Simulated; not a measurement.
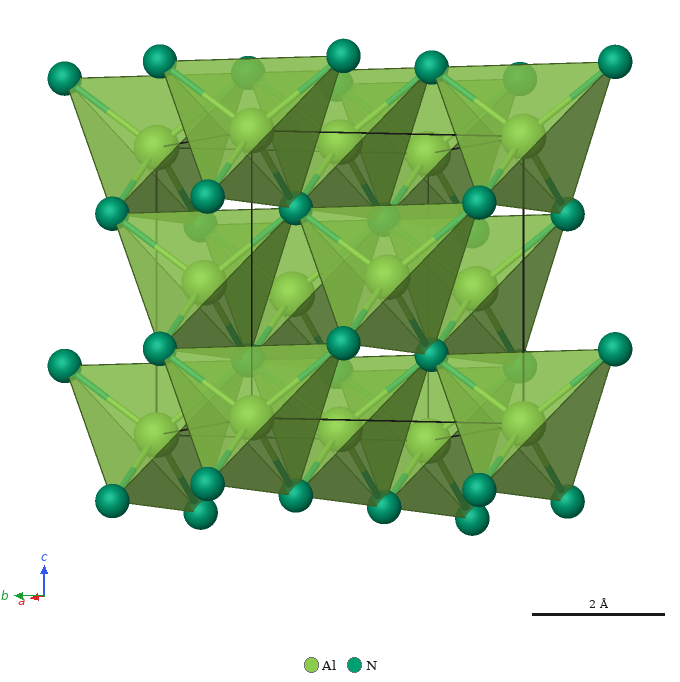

*The starting structure (polyhedral view of the cell 4 times as large as that of the calculation, set on its symmetry axes, seen at an oblique angle; polyhedra are completed across the faces of the cell).*

Geometry relaxation, with input and output: AlN

System: AlN (2 atoms in the cell).
Method: DFT PBEsol, scalar-relativistic, plane waves, PAW, no spin polarisation.

The structure derives from a Materials Project entry.

## The program's output
```
Engine: dft, aarch64-unknown-linux-gnu
Pseudopotentials: kind: paw
Pseudopotential: Al, paw, valence charge 3, recommended cutoff 420 eV (normal), Al.paw
Pseudopotential: N, paw, valence charge 5, recommended cutoff 420 eV (normal), N.paw
Functional definition: PBEsol
  exchange = pbesol_x
  correlation = pbesol_c
Crystal: 2 atoms, lattice volume = 20.835 Å³
Basis set: ecut = 420 eV, 411 PW (Γ), exchange–correlation on 48×48×48 points (8 copies of the dense FFT grid, shifted against one another)
Bands: 8, of which v1, the nominal top of the filled ones, is band 4 counted from 1 (3 counted from 0)
Symmetry: 24 space group operations
Space group: F-43m (ITA 216), of the structure as read, at distance tolerance 2.8e-5 Å
k-points: 47 of 1000 (time reversal used)
Non-local potential: Al, projectors of the file, l = 0: 2, l = 1: 2, l = 2: 1
Non-local potential: N, projectors of the file, l = 0: 2, l = 1: 2, l = 2: 1
PAW form: soft (Blöchl's): semilocal exchange-correlation on the pseudo side does not see the compensation charge
PAW frozen core: Al, regenerated for the run's functional, and the local potential with it (the file was generated under x = pbe(κ = 0.804, μ = 0.2195149727645171), c = pbe(β = 0.06672455060314922))
PAW frozen core: N, regenerated for the run's functional, and the local potential with it (the file was generated under x = pbe(κ = 0.804, μ = 0.2195149727645171), c = pbe(β = 0.06672455060314922))
PAW one-centre angular grid: Al, 110 points (default); XC on 64 Gauss nodes
PAW one-centre angular grid: N, 110 points (default); XC on 64 Gauss nodes
Initial density: superposition of atomic densities (neutral atoms: chi_scale 0, normalization atom), corrected by the library's trained network
Initial wavefunctions: pseudopotential atomic-orbital guess
Functional: x = pbesol(κ = 0.804, μ = 0.12345679012345678), c = pbesol(β = 0.046)
SCF iter   1: F=—  HF=-905.919482 eV  |F-HF|=—  |Δ(HF+E_count)|=         —  Δρ=9.91e-3  dr2=2.19e-2  ethr=1.77e-3  ⟨swp⟩=4.9  Hψ=2779  notcnv=0
preconditioner: auto → none  [insulator: Δε(μ)=3.050 eV  Ē_g=15.238 eV  σ=0.020 eV  W_gap=1.00  n_scr=0 (ndim 8)  ℏωp=23.0 eV  f_vac=0.000  D(μ)=0.00/eV (n_scr^D=0)  ε∞_Penn≈3.3]
SCF iter   2: F=—  HF=-905.914007 eV  |F-HF|=—  |Δ(HF+E_count)|=   5.47e-3  Δρ=4.20e-3  dr2=2.84e-3  ethr=2.74e-4  ⟨swp⟩=2.6  Hψ=1030  notcnv=0
SCF iter   3: F=—  HF=-905.913127 eV  |F-HF|=—  |Δ(HF+E_count)|=   8.80e-4  Δρ=6.14e-4  dr2=4.23e-5  ethr=3.55e-5  ⟨swp⟩=2.4  Hψ=696  notcnv=0
SCF iter   4: F=—  HF=-905.913159 eV  |F-HF|=—  |Δ(HF+E_count)|=   3.20e-5  Δρ=5.96e-5  dr2=2.56e-7  ethr=5.29e-7  ⟨swp⟩=1.7  Hψ=475  notcnv=0
iter 5 did not close the SCF: its close was put off for the readings that it lacked (scf_convergence_deferred on its scf_iter line)
SCF iter   5: F=-905.913159 eV  HF=-905.913159 eV  |F-HF|=1.55e-10  |Δ(HF+E_count)|=   1.15e-7  Δρ=5.71e-6  dr2=3.12e-9  ethr=3.20e-9  ⟨swp⟩=2.2  Hψ=559  notcnv=0
SCF iter   6: F=-905.913159 eV  HF=-905.913159 eV  |F-HF|=1.18e-11  |Δ(HF+E_count)|=  8.75e-10  Δρ=4.88e-7  dr2=2.06e-11  ethr=3.90e-11  ⟨swp⟩=4.0  Hψ=1645  notcnv=0
SCF 1 converged in 6 iterations: F = -905.913159 eV  dr2 = 2.06e-11
  greatest PAW one-centre occupation: 0.786 electrons in one spin orbital (limit 2), on the N atom at site 1 (counted from 0), in its partial waves of l = 0
relax step   1: F+E_penalty+E_count = -905.91315922 eV  Δ(F+E_penalty+E_count) = +0.000e0 eV  max|allowed force component| = 1.897e-16 eV/Å  Δτ_max = 0.0000 Å  P = +1.349 GPa  Ω = 20.835 Å³  (6 SCF iters, dr2 threshold 1.00e-7 eV, accepted)
Crystal: 2 atoms, lattice volume = 20.903 Å³
Initial density: handed on by an earlier stage of this run
Initial wavefunctions: those handed on with the density
iter 1 solved again at ethr=1.69e-6 eV; its pass at ethr=3.10e-3 eV (dr2=1.35e-4 eV) is discarded
SCF iter   1: F=—  HF=-905.913375 eV  |F-HF|=—  |Δ(HF+E_count)|=         —  Δρ=7.56e-4  dr2=1.37e-4  ethr=1.69e-6  ⟨swp⟩=1.0  Hψ=2990  notcnv=0
preconditioner: auto → none  [insulator: Δε(μ)=3.183 eV  Ē_g=15.269 eV  σ=0.020 eV  W_gap=1.00  n_scr=0 (ndim 8)  ℏωp=23.0 eV  f_vac=0.000  D(μ)=0.00/eV (n_scr^D=0)  ε∞_Penn≈3.3]
SCF iter   2: F=—  HF=-905.913370 eV  |F-HF|=—  |Δ(HF+E_count)|=   4.73e-6  Δρ=3.56e-4  dr2=1.88e-5  ethr=1.69e-6  ⟨swp⟩=2.3  Hψ=543  notcnv=0
SCF iter   3: F=—  HF=-905.913364 eV  |F-HF|=—  |Δ(HF+E_count)|=   5.95e-6  Δρ=6.85e-5  dr2=6.76e-7  ethr=2.35e-7  ⟨swp⟩=2.5  Hψ=540  notcnv=0
SCF iter   4: F=-905.913364 eV  HF=-905.913364 eV  |F-HF|=8.61e-10  |Δ(HF+E_count)|=   3.05e-7  Δρ=4.98e-6  dr2=2.40e-9  ethr=2.50e-9  ⟨swp⟩=8.3  Hψ=2592  notcnv=0
SCF 2 converged in 4 iterations: F = -905.913364 eV  dr2 = 2.40e-9
relax step   2: F+E_penalty+E_count = -905.91336390 eV  Δ(F+E_penalty+E_count) = -2.047e-4 eV  max|allowed force component| = 1.272e-16 eV/Å  Δτ_max = 0.0000 Å  P = +0.660 GPa  Ω = 20.903 Å³  energy of the carried Pulay correction = -2.241e-4 eV  (4 SCF iters, dr2 threshold 2.00e-7 eV, accepted)
Crystal: 2 atoms, lattice volume = 20.969 Å³
iter 1 solved again at ethr=1.56e-6 eV; its pass at ethr=3.10e-3 eV (dr2=1.25e-4 eV) is discarded
SCF iter   1: F=—  HF=-905.913292 eV  |F-HF|=—  |Δ(HF+E_count)|=         —  Δρ=7.23e-4  dr2=1.26e-4  ethr=1.56e-6  ⟨swp⟩=1.0  Hψ=2988  notcnv=0
preconditioner: auto → none  [insulator: Δε(μ)=3.182 eV  Ē_g=15.238 eV  σ=0.020 eV  W_gap=1.00  n_scr=0 (ndim 8)  ℏωp=22.9 eV  f_vac=0.000  D(μ)=0.00/eV (n_scr^D=0)  ε∞_Penn≈3.3]
SCF iter   2: F=—  HF=-905.913291 eV  |F-HF|=—  |Δ(HF+E_count)|=   1.42e-6  Δρ=3.44e-4  dr2=1.76e-5  ethr=1.56e-6  ⟨swp⟩=2.3  Hψ=543  notcnv=0
SCF iter   3: F=—  HF=-905.913286 eV  |F-HF|=—  |Δ(HF+E_count)|=   5.52e-6  Δρ=6.68e-5  dr2=6.47e-7  ethr=2.20e-7  ⟨swp⟩=2.6  Hψ=542  notcnv=0
SCF iter   4: F=-905.913285 eV  HF=-905.913285 eV  |F-HF|=8.66e-10  |Δ(HF+E_count)|=   2.77e-7  Δρ=4.96e-6  dr2=2.38e-9  ethr=2.50e-9  ⟨swp⟩=8.4  Hψ=2596  notcnv=0
SCF 3 converged in 4 iterations: F = -905.913285 eV  dr2 = 2.38e-9
  greatest PAW one-centre occupation: 0.785 electrons in one spin orbital (limit 2), on the N atom at site 1 (counted from 0), in its partial waves of l = 0
relax step   3: F+E_penalty+E_count = -905.91328528 eV  Δ(F+E_penalty+E_count) = +7.862e-5 eV  max|allowed force component| = 1.318e-16 eV/Å  Δτ_max = 0.0000 Å  P = +0.006 GPa  Ω = 20.969 Å³  energy of the carried Pulay correction = -4.397e-4 eV  (4 SCF iters, dr2 threshold 2.00e-7 eV, accepted)
Initial wavefunctions: pseudopotential atomic-orbital guess (no wavefunctions were taken with the density)
iter 1 solved again at ethr=6.54e-8 eV; its pass at ethr=3.10e-3 eV (dr2=5.23e-6 eV) is discarded
SCF iter   1: F=—  HF=-905.913737 eV  |F-HF|=—  |Δ(HF+E_count)|=         —  Δρ=4.10e-5  dr2=5.61e-8  ethr=6.54e-8  ⟨swp⟩=3.1  Hψ=3815  notcnv=0
preconditioner: auto → none  [insulator: Δε(μ)=3.193 eV  Ē_g=15.243 eV  σ=0.020 eV  W_gap=1.00  n_scr=0 (ndim 8)  ℏωp=22.9 eV  f_vac=0.000  D(μ)=0.00/eV (n_scr^D=0)  ε∞_Penn≈3.3]
SCF iter   2: F=—  HF=-905.913769 eV  |F-HF|=—  |Δ(HF+E_count)|=   3.17e-5  Δρ=1.92e-5  dr2=1.40e-8  ethr=7.01e-10  ⟨swp⟩=2.0  Hψ=564  notcnv=0
SCF iter   3: F=—  HF=-905.913769 eV  |F-HF|=—  |Δ(HF+E_count)|=   2.12e-8  Δρ=7.55e-6  dr2=2.88e-9  ethr=1.75e-10  ⟨swp⟩=2.4  Hψ=561  notcnv=0
SCF iter   4: F=—  HF=-905.913769 eV  |F-HF|=—  |Δ(HF+E_count)|=   2.69e-9  Δρ=6.54e-7  dr2=2.48e-11  ethr=3.60e-11  ⟨swp⟩=2.0  Hψ=545  notcnv=0
SCF iter   5: F=-905.913769 eV  HF=-905.913769 eV  |F-HF|=1.14e-13  |Δ(HF+E_count)|=  2.69e-11  Δρ=9.37e-8  dr2=9.35e-13  ethr=1.00e-12  ⟨swp⟩=5.0  Hψ=1225  notcnv=0
SCF 4 converged in 5 iterations: F = -905.913769 eV  dr2 = 9.35e-13
relax step   4: F+E_penalty+E_count = -905.91376857 eV  Δ(F+E_penalty+E_count) = -4.833e-4 eV  max|allowed force component| = 1.226e-16 eV/Å  Δτ_max = 0.0000 Å  P = +0.045 GPa  Ω = 20.969 Å³  stress off target by 4.46e-2 GPa  SCF on the basis re-selected at this cell (its energy is not comparable with the rows above)  (5 SCF iters)
```

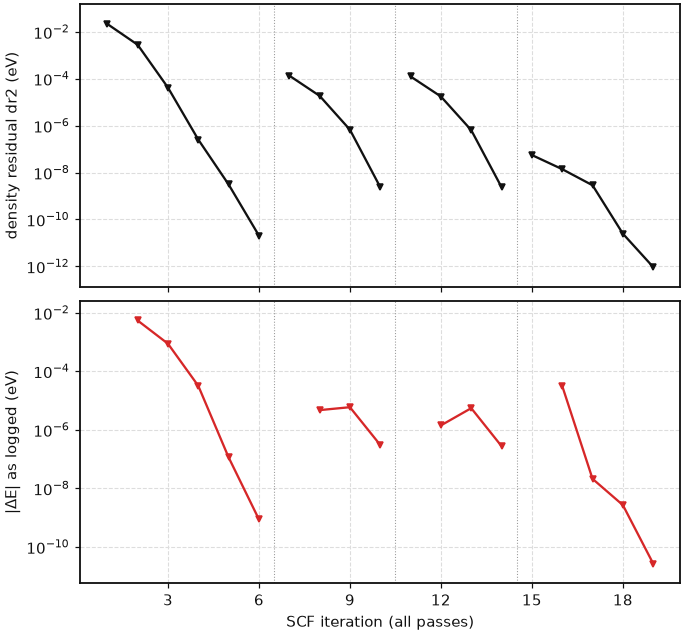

*Convergence of the self-consistent field: density residual dr2 and size of the energy change against the SCF iteration. The dotted lines part the SCF passes of the relaxation: geometry steps, rejected trials and re-solves on a re-selected basis.*

The passes take 6, 4, 4 and 5 iterations.

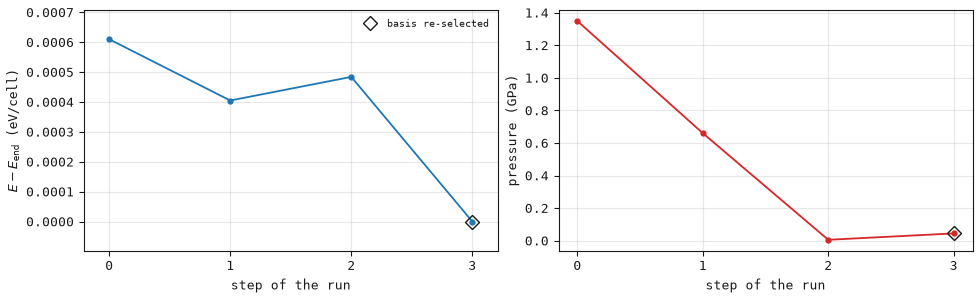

*Progress of the relaxation, step by step (the first geometry is step 0 here and step 1 in the log).*

Over 2 geometry steps the energy falls by 0.1 meV per cell of the calculation. All forces vanish by symmetry, so only the cell relaxes. The pressure goes from 1.35 to 0.04 GPa. No atom moves by more than 0.005 Å relative to the cell. A last SCF at the same geometry on a re-selected plane-wave basis shifts the energy by −0.5 meV per cell of the calculation.

```
basis re-selected at this cell: Δ(F+E_penalty+E_count) = -4.833e-4 eV, ΔP = +0.039 GPa vs the last step (what re-selecting the basis moved, of the pressure what is left beyond the Pulay correction that the steps carried, after the strain that the cell walked since its last selection, with what the two solves' SCF thresholds leave and, on support functions, any second-order correction that the steps lacked; it is no measure of the basis error at this ecutwfc). This SCF's stress stands 4.46e-2 GPa from its target on what of the cell is left free (relax.cell.stress_tol is 5.00e-2 GPa) and its largest allowed force component is 1.23e-16 eV/Å (relax.f_tol is 5.00e-3 eV/Å): within both
SCF converged after 5 iterations
Free energy (F): -905.913769 eV
Harris-Foulkes:  -905.913769 eV  (|F-HF|=1.14e-13)
Internal energy: -905.913769 eV  (E = F + TS)
E sigma→0 (E₀):  -905.913769 eV
Fermi energy:    8.401696 eV
--- Per-component energies (eV) ---
  E_band       = 14.094857
  E_kinetic    = 158.544584
  E_local      = -222.254577  (includes V_loc(G=0)·N_el)
  E_nonlocal   = 55.685518
  E_hartree    = 76.382801
  E_xc         = -100.609487
  E_vxc        = -107.355343  (∫ρ·V_xc dr)
  E_paw        = -577.741624  (= ΣΔE_a)
  E_vpaw       = -23.291008  (= ΣTr[D̂ρ^β])
  E_aug_tail   = 0.000095  (compensation charges beyond the density's cutoff)
  E_ewald      = -295.968315
  E_core_change = 0.047238  (= ΣΔE_core)
  E_smearing   = -0.000000  (= −TS)
  E_closure    = 0.000000  (closes the sum)
  Σ components = -905.913769   (vs F -905.913769, Δ=0.00e0)
--- Forces (eV/Å), atoms counted from 1 ---
  atom   1  Al    -0.00000000     0.00000000     0.00000000
  atom   2  N     -0.00000000    -0.00000000    -0.00000000
  max |Σ_I F_I| component: 9.25e-17 eV/Å
--- Stress (GPa, compression-positive) ---
        0.044618       0.000000      -0.000000
        0.000000       0.044618       0.000000
        0.000000       0.000000       0.044618
  P = ⅓ Tr σ = 0.0446 GPa (0.446 kbar)
--- Band table (eV; the first three rows and the last of 47) ---
  k-point 0: bands = ["-8.1068", "6.8054", "6.8054", "6.8054", "10.8660", "19.2109", "19.2109", "19.2109"]
  k-point 1: bands = ["-7.9600", "5.9849", "6.7537", "6.7537", "11.5340", "18.8215", "19.3433", "19.3433"]
  k-point 2: bands = ["-7.5420", "4.3740", "6.6245", "6.6245", "12.6570", "18.0211", "19.2695", "19.2695"]
  k-point 46: bands = ["-5.3549", "2.7130", "3.6916", "4.1611", "12.4102", "17.4900", "19.0138", "19.2777"]
--- Relaxed structure (3 steps of the walk, 3 accepted, 1 SCFs on fresh bases) ---
  F+E_penalty+E_count = -905.91376857 eV   max|allowed force component| = 1.226e-16 eV/Å   (the final SCF, on the basis selected at the relaxed cell)
  cell:  # Å, volume = 20.9690 Å³
    - [2.4839938660366e-34, 2.1886810927666773, 2.1886810927666773]
    - [2.1886810927666773, 8.980593207978479e-34, 2.1886810927666773]
    - [2.1886810927666773, 2.1886810927666773, 1.2865814383061366e-33]
  atoms:
    - { symbol: Al, position: [9.002102942352023e-35, -6.79750630340867e-35, -1.3778728993395953e-34] }
    - { symbol: N, position: [0.7500000000000001, 0.7500000000000001, 0.7500000000000001] }
```

## Trajectory as extended XYZ (Å, eV, eV/Å), 4 frames, from step=1 to step=4
```
2
Lattice="0.0000 2.1840 2.1840 2.1840 0.0000 2.1840 2.1840 2.1840 0.0000" Properties=species:S:1:pos:R:3:forces:R:3 step=1 energy=-905.91316 pressure_GPa=1.35
Al    0.0000    0.0000    0.0000    0.0000   0.0000   0.0000
N     3.2760    3.2760    3.2760    0.0000   0.0000   0.0000
2
Lattice="0.0000 2.1864 2.1864 2.1864 0.0000 2.1864 2.1864 2.1864 0.0000" Properties=species:S:1:pos:R:3:forces:R:3 step=2 energy=-905.91336 pressure_GPa=0.66
Al    0.0000    0.0000    0.0000    0.0000   0.0000   0.0000
N     3.2796    3.2796    3.2796    0.0000   0.0000   0.0000
2
Lattice="0.0000 2.1887 2.1887 2.1887 0.0000 2.1887 2.1887 2.1887 0.0000" Properties=species:S:1:pos:R:3:forces:R:3 step=3 energy=-905.91328 pressure_GPa=0.01
Al    0.0000    0.0000    0.0000    0.0000   0.0000   0.0000
N     3.2830    3.2830    3.2830    0.0000   0.0000   0.0000
2
Lattice="0.0000 2.1887 2.1887 2.1887 0.0000 2.1887 2.1887 2.1887 0.0000" Properties=species:S:1:pos:R:3:forces:R:3 step=4 energy=-905.91377 pressure_GPa=0.04
Al    0.0000    0.0000    0.0000    0.0000   0.0000   0.0000
N     3.2830    3.2830    3.2830    0.0000   0.0000   0.0000
```

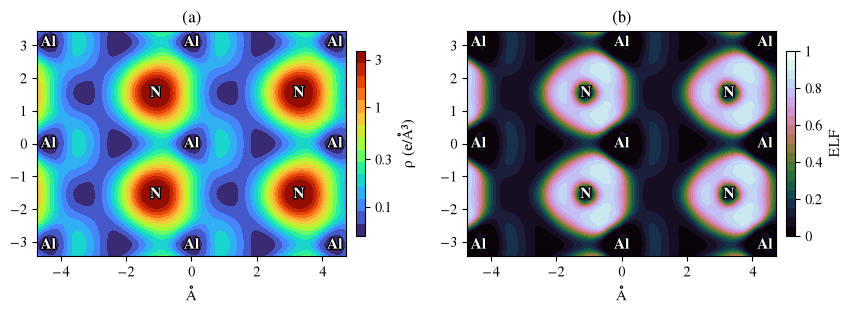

*(a) valence charge density (pseudo); (b) electron localisation function on the (011) plane of the conventional cell.*

The section cuts through Al and N sites. Away from the nuclei the density in this plane falls to 0.05 e/Å³ at its lowest. The fields are those of the smooth PAW valence density.

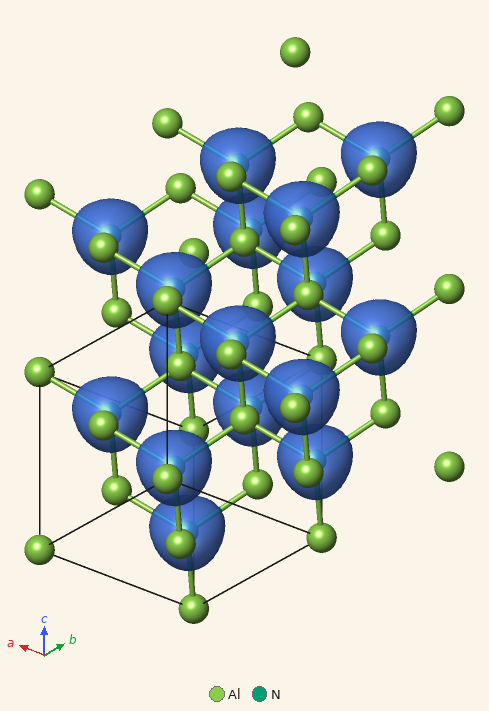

*Isosurface of the valence pseudo-density at 0.8 e/Å³ (blue), seen at an oblique angle. Sticks mark near contacts. The outline is the cell set on symmetry axes.*

At this value the density breaks into separate islands; it holds about 50 % of the electrons treated as valence. It is pinched off along the Al–N (1.90 Å) contacts. On the grid the lowest density along these lines, outside the cores, is 0.56 e/Å³ (Al–N, 1.90 Å).

This output came from the following input.

## Input file
```yaml
crystal:
  lattice:
    - [0.0, 2.1839935596, 2.1839935596]
    - [2.1839935596, 0.0, 2.1839935596]
    - [2.1839935596, 2.1839935596, 0.0]
  atoms:
    - { symbol: Al, position: [0.0, 0.0, 0.0] }
    - { symbol: "N", position: [0.75, 0.75, 0.75] }
basis:
  ecutwfc: 420
kpoints:
  mp_grid: { grid: [10, 10, 10] }
hamiltonian:
  xc: pbesol
scf:
  occupations: { method: gaussian, width: 0.02 }
output:
  forces: true
  stress: true
  eigenvalues: true
  write_density: true
  write_potential: true
  elf: true
  volumetric_format: npy
relax:
  adjacent_minimum: "off"
  f_tol: 0.005
  max_steps: 80
  cell: { stress_tol: 0.05 }
```

Launched with:
```bash
dft run input.yaml --threads 1 --pin off --max-ram 3072MiB --backend cpu --events-out ev --progress --plain --runs-dir out
```

## Key numbers

| quantity | value |
| --- | --- |
| outcome | converged |
| space group (tolerance 0.01 Å) | F-43m (216) |
| electrons treated | 8 |
| free energy | −905.9138 eV |
| Fermi energy | 8.402 eV |
| gap on the k-point mesh | 3.19 eV |
| pressure | 0.04 GPa |
| final volume | 20.97 Å³ |
| largest force (length of the vector) at the end | under 0.001 eV/Å |
| final cell | a = 3.095 Å, b = 3.095 Å, c = 3.095 Å, α = 60.00°, β = 60.00°, γ = 60.00° |
| hardware | 1 thread of Arm Neoverse N1, 24 GiB of memory available, shared host |
| wall time | 8.8 s |
| peak memory | 0.27 GiB |
